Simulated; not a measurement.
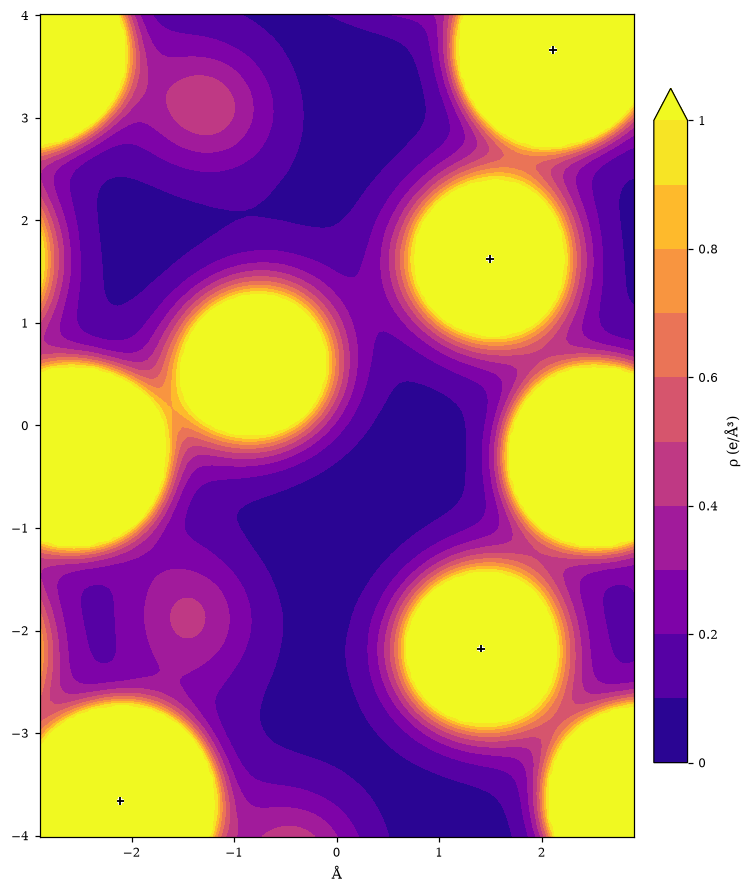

The valence pseudo-density on a plane through atoms (crosses mark nuclei in the plane).

Level of theory: DFT, PBE, plane-wave PAW, default files, scalar-relativistic.

Candidates:
A. Si₃N₄, a = 6.47 Å, b = 6.47 Å, c = 6.47 Å, α = 90.00°, β = 90.00°, γ = 90.00°. Space group I-43d.
B. HfO₂, a = 5.09 Å, b = 5.15 Å, c = 5.28 Å, α = 90.00°, β = 99.56°, γ = 90.00°. Space group P2₁/c; a cell that goes back to a database of computed crystals (as listed there, or changed since), not necessarily the ambient phase; computed pressure about 8 GPa in this cell.
C. SiO₂, a = 7.08 Å, b = 7.08 Å, c = 7.08 Å, α = 90.00°, β = 90.00°, γ = 90.00°. Space group P2₁3; a cell that goes back to a database of computed crystals (as listed there, or changed since), not necessarily the ambient phase.

Which system is this?

Candidate B: HfO₂ on the (011̄) plane of the conventional cell, which holds Hf and O. Hf–O (2.13 Å): the density is about 0.68 e/Å³ at the midpoint.

Cost: 3 timed runs behind this (inputs of 12 to 24 atoms) took 4.1 s to 3.2 min of wall time each, on 1 to 4 threads of Arm Neoverse V2. The hosts were shared with other jobs. The program was a development build.
